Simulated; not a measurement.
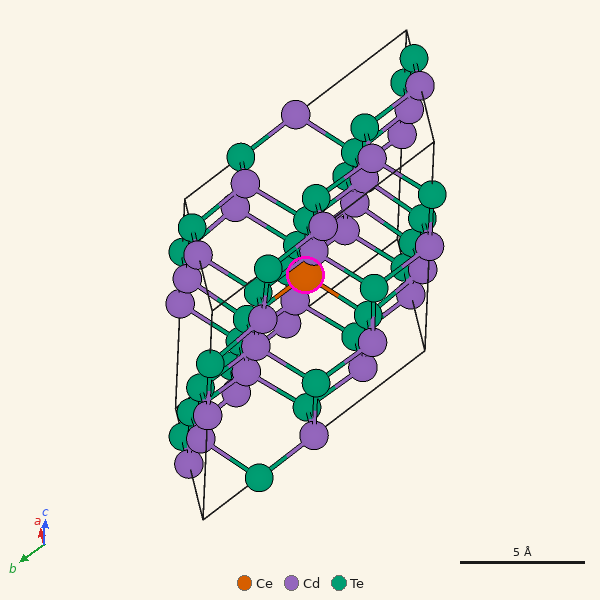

Drawn in the ball-and-stick manner and seen from a general direction. The parallelepiped is the supercell. The host is CdTe, in a cell of 32 sites, and the cell carries a charge of +2. A ring marks the defect's site.

**Name the defect and give its surroundings.**

Cerium on a cadmium site (a substitutional impurity). It is bonded to four Te in a tetrahedral arrangement at about 3.0 Å.

The atoms were relaxed in the host's cell with DFT PBE+U, scalar-relativistic, plane waves, PAW.

The PBE+U relaxation behind this took 17 min (wall time) on 8 threads of Intel Xeon at 2.5 GHz (Skylake/Cascade Lake). Shared machine; development build.
